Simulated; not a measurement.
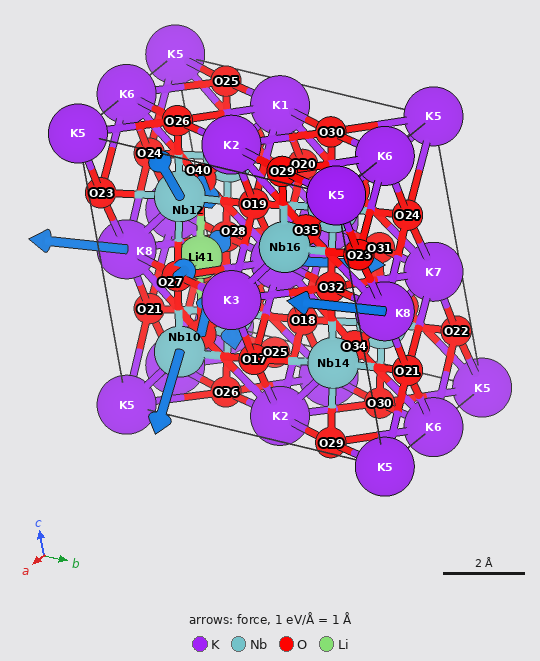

Starting geometry of a defect cell of composition K8LiNb8O24 with the computed forces as blue arrows. The picture is a ball-and-stick view of the cell of the calculation (origin shifted), seen slightly off an axis.

Case: Li interstitial, charge +0, atoms relaxed at the host's cell.

All numbers below come from DFT PBE, scalar-relativistic, plane waves, PAW.

Input
```yaml
crystal:
  lattice:
    - [0.0, 0.0, -8.4411726372]
    - [7.9861652675, 0.0, -4.2205863186]
    - [0.0, -7.9861652675, -4.2205863186]
  atoms:
    - { symbol: K, position: [0.4967478788, 0.25, 0.25] }
    - { symbol: K, position: [0.9967478788, 0.25, 0.25] }
    - { symbol: K, position: [0.2467478788, 0.25, 0.75] }
    - { symbol: K, position: [0.7467478788, 0.25, 0.75], spin: 0.143 }
    - { symbol: K, position: [0.2467478788, 0.75, 0.25] }
    - { symbol: K, position: [0.7467478788, 0.75, 0.25] }
    - { symbol: K, position: [0.4967478788, 0.75, 0.75] }
    - { symbol: K, position: [0.9967478788, 0.75, 0.75], spin: 0.143 }
    - { symbol: Nb, position: [0.7378540129, 0.0, 0.5] }
    - { symbol: Nb, position: [0.2378540129, 0.0, 0.5] }
    - { symbol: Nb, position: [0.4878540129, 0.0, 0.0] }
    - { symbol: Nb, position: [0.9878540129, 0.0, 0.0] }
    - { symbol: Nb, position: [0.4878540129, 0.5, 0.5] }
    - { symbol: Nb, position: [0.9878540129, 0.5, 0.5] }
    - { symbol: Nb, position: [0.7378540129, 0.5, 0.0] }
    - { symbol: Nb, position: [0.2378540129, 0.5, 0.0] }
    - { symbol: O, position: [0.1387004034, 0.25, 0.5] }
    - { symbol: O, position: [0.6387004034, 0.25, 0.5] }
    - { symbol: O, position: [0.8887004034, 0.25, 0.0] }
    - { symbol: O, position: [0.3887004034, 0.25, 0.0] }
    - { symbol: O, position: [0.8887004034, 0.75, 0.5] }
    - { symbol: O, position: [0.3887004034, 0.75, 0.5] }
    - { symbol: O, position: [0.1387004034, 0.75, 0.0] }
    - { symbol: O, position: [0.6387004034, 0.75, 0.0] }
    - { symbol: O, position: [0.3887004034, 0.0, 0.25] }
    - { symbol: O, position: [0.8887004034, 0.0, 0.25] }
    - { symbol: O, position: [0.1387004034, 0.0, 0.75], spin: 0.143 }
    - { symbol: O, position: [0.6387004034, 0.0, 0.75], spin: 0.143 }
    - { symbol: O, position: [0.1387004034, 0.5, 0.25] }
    - { symbol: O, position: [0.6387004034, 0.5, 0.25] }
    - { symbol: O, position: [0.3887004034, 0.5, 0.75] }
    - { symbol: O, position: [0.8887004034, 0.5, 0.75] }
    - { symbol: O, position: [0.2705968015, 0.5, 0.5] }
    - { symbol: O, position: [0.7705968015, 0.5, 0.5] }
    - { symbol: O, position: [0.0205968015, 0.5, 0.0] }
    - { symbol: O, position: [0.5205968015, 0.5, 0.0] }
    - { symbol: O, position: [0.0205968015, 0.0, 0.5], spin: 0.143 }
    - { symbol: O, position: [0.5205968015, 0.0, 0.5] }
    - { symbol: O, position: [0.2705968015, 0.0, 0.0] }
    - { symbol: O, position: [0.7705968015, 0.0, 0.0], spin: 0.143 }
    - { symbol: Li, position: [0.9, 0.0, 0.75], spin: 0.143 }
  host:
    lattice:
      - [3.9930826338, 0.0, 0.0]
      - [0.0, 3.9930826338, 0.0]
      - [0.0, 0.0, 4.2205863186]
    atoms:
      - { symbol: K, position: [0.5, 0.5, 0.5065042423] }
      - { symbol: Nb, position: [0.0, 0.0, 0.0242919742] }
      - { symbol: O, position: [0.5, 0.0, 0.9725991933] }
      - { symbol: O, position: [0.0, 0.5, 0.9725991933] }
      - { symbol: O, position: [0.0, 0.0, 0.4588063969] }
basis:
  ecutwfc: 420
  xc_grid: 2
kpoints:
  mp_grid: { grid: [2, 2, 2], shift: [0.0, 0.0, 0.0] }
hamiltonian:
  xc: pbe
scf:
  occupations: { method: gaussian, width: 0.01 }
output:
  forces: true
  stress: false
  eigenvalues: true
  populations: true
  charged_corrections: { defect_position: [0.9, 0.0, 0.75] }
  write_density: true
  write_potential: true
  elf: true
  volumetric_format: npy
magnetization:
  spin_polarized: true
relax:
  adjacent_minimum: "off"
  f_tol: 0.025
  max_steps: 45
```

Run as
```bash
dft run input.yaml --threads 4 --pin off --max-ram 6144MiB --backend cpu --events-out ev --progress --plain --runs-dir out
```

**Is this structure relaxed? If not, where do the atoms go?**

It isn't relaxed: the largest force vector, on Nb atoms, is 2.69 eV/Å. The final displacements follow the starting forces only in part (cosine between the two patterns 0.70). The largest moves, 0.32 Å, are those of K4 and K8. K4 goes along [−1 2 0]. Largest moves by element: K 0.32 Å, O 0.16 Å, Li 0.15 Å, Nb 0.06 Å. The cell stays as it was. Some distances before and after: K4–Li41 2.011 → 2.322 Å, K4–O32 3.011 → 2.775 Å, K4–Nb10 3.481 → 3.712 Å, O28–Li41 2.206 → 1.996 Å. Bond angles that change, for instance: O26–Nb12–O27 167.5° → 178.1°, O27–Nb12–O40 96.2° → 87.6°, Nb10–O25–Nb11 167.5° → 175.0°. The energy falls by 1.261 eV per cell of the calculation in 10 accepted moves (12 points after the start). Largest force component: 2.7 eV/Å at the start, 0.02 eV/Å at the end. The line search rejected the trial steps at points 6, 8 of the run, counted from 0. The program noted that the starting moments weren't kept. Cost: 4.7 min on 4 threads of Intel(R) Xeon(R) 6975P-C (Granite Rapids), with other jobs on the host, peak memory 2.8 GiB.

Limits of the set-up: the k-point mesh may be coarse for a cell with partly filled bands; the periodic images lie only 8.4 Å apart, so the values are limited by the cell's size.
